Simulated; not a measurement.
System: CsClO₃, space group R3m (No. 160).

Input file:
```
crystal:
  lattice:
    - [3.212, 1.8544490646, 2.7513333333]
    - [-3.212, 1.8544490646, 2.7513333333]
    - [0.0, -3.7088981293, 2.7513333333]
  atoms:
    - { symbol: Cs, position: [0.0, 0.0, 0.0] }
    - { symbol: Cl, position: [0.4652, 0.4652, 0.4652] }
    - { symbol: O, position: [0.1505, 0.5216, 0.5216] }
    - { symbol: O, position: [0.5216, 0.5216, 0.1505] }
    - { symbol: O, position: [0.5216, 0.1505, 0.5216] }
hamiltonian:
  xc: revpbe
  pseudopotentials: { kind: paw }
  dispersion: d4
kpoints:
  mp_grid: { grid: [5, 5, 5] }
scf:
  occupations: { method: fixed }
phonons:
  method: dfpt
  dielectric: true
  rigid_motions: translations
```

Launched with:
```bash
dft run input.yaml --threads 2 --pin off --max-ram 5632MiB --backend cpu --events-out ev --progress --plain --runs-dir out
```

How it was computed, with an electronic-structure code: Born effective charges by linear response at the zone centre, in units of the proton charge, Cartesian axes of the given cell; plane-wave DFT, no spin polarisation. Level: revPBE with D4.

- k mesh: 5×5×5
- occupations: fixed
- potentials: built-in PAW
- wave cutoff: 420 eV
- density cutoff: 1680 eV
- program settings: xc grid level 2, xc grid task dfpt_response

What does the calculation give for the mean Born effective charge of each atom? The cases: Cs; Cl; O 1; O 2; O 3.

The largest in size is that of Cl, 2.24 e, and the charges add up to 0.00 e. Cl is the most anisotropic: its diagonal components run from 0.89 to 2.91 e.

```json
{"atom": "Cs", "mean Born effective charge (e)": "1.36", "Born charge xx (e)": "1.415", "Born charge zz (e)": "1.254"}
{"atom": "Cl", "mean Born effective charge (e)": "2.24", "Born charge xx (e)": "2.909", "Born charge zz (e)": "0.888"}
{"atom": "O 1", "mean Born effective charge (e)": "-1.20", "Born charge xx (e)": "-1.742", "Born charge zz (e)": "-0.714"}
{"atom": "O 2", "mean Born effective charge (e)": "-1.20", "Born charge xx (e)": "-0.840", "Born charge zz (e)": "-0.714"}
{"atom": "O 3", "mean Born effective charge (e)": "-1.20", "Born charge xx (e)": "-1.742", "Born charge zz (e)": "-0.714"}
```

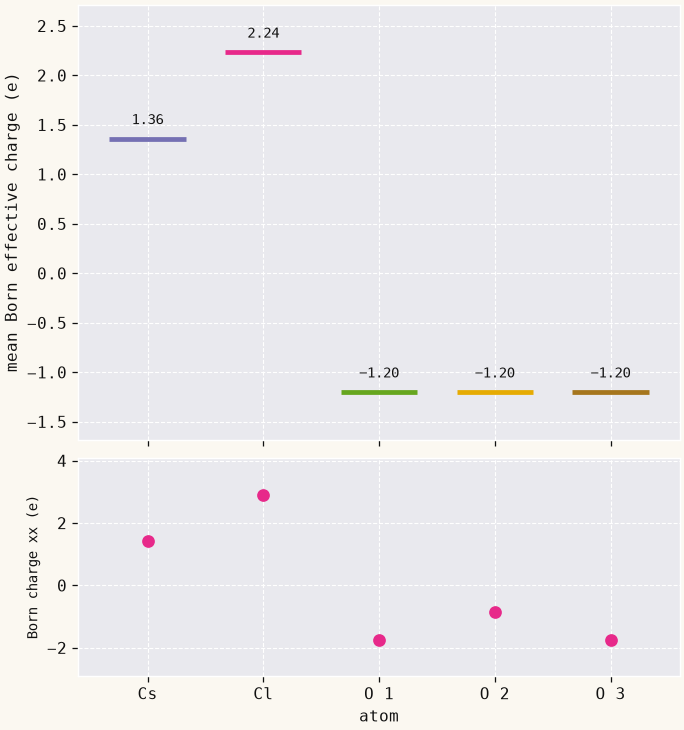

Limits of the calculation: the functional was run on potentials made for another functional; imaginary modes; spin-orbit coupling left out, heavy elements.

The revPBE+D4 phonon run behind this took 65 s of wall time on 2 threads of Arm Neoverse V2, with a peak memory of 0.88 GiB. The host was shared, and the program was a development build.
